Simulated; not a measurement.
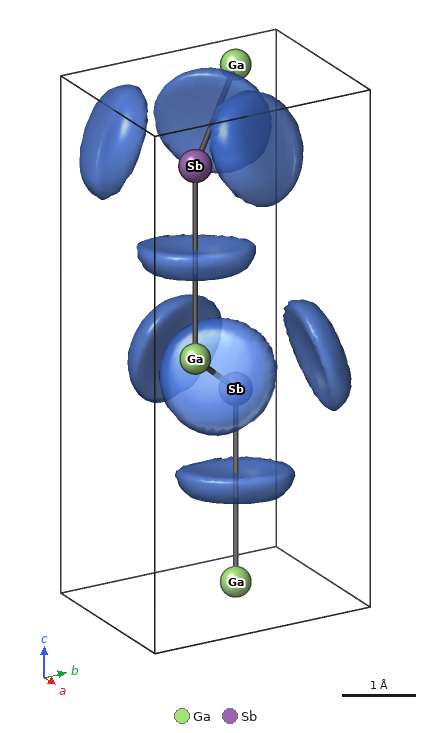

Figure. GaSb. Isosurface of the ELF at 0.6 (blue), seen slightly off an axis. Only the valence region is drawn (cores and ρ < 0.01 e/Å³ removed). Sticks mark near contacts.

Space group P6₃mc; a structure from a database of computed crystals, not necessarily the ambient phase; changed on purpose from its base cell (strain along c alone, the other axes held, atoms relaxed: +1.0 %).

These are results of DFT PBE, scalar-relativistic, plane waves, PAW, not measurements.

Core electrons are frozen (PAW), and the valence fields are smoothed inside the atomic spheres.

```
Ga Sb
1.0
     4.37980    0.00000    0.00000
    -2.18990    3.79302    0.00000
     0.00000    0.00000    7.28837
Ga Sb
2 2
Direct
  0.66667 0.33333 0.50095
  0.33333 0.66667 0.00095
  0.66667 0.33333 0.87395
  0.33333 0.66667 0.37395
```

Question: Describe the localisation domains.

Answer: The ELF exceeds this value in eight regions between bonded Ga–Sb atoms, counted in one cell of 4 atoms. Regions shared between cells count once.

Values along some short contacts:
Ga–Sb (2.69 Å): the ELF peaks at about 0.70 between the atoms.

Timing: the PBE relaxation behind this (4 atoms in its input) needed 3.7 min of wall time on one thread of Arm Neoverse V2, with a peak memory of 0.63 GiB. Launch command: `dft run input.yaml --threads 1 --pin off --max-ram 2560MiB --backend cpu --events-out ev --progress --plain --runs-dir out`. The host was shared, so the time is rough. The program was a development build.
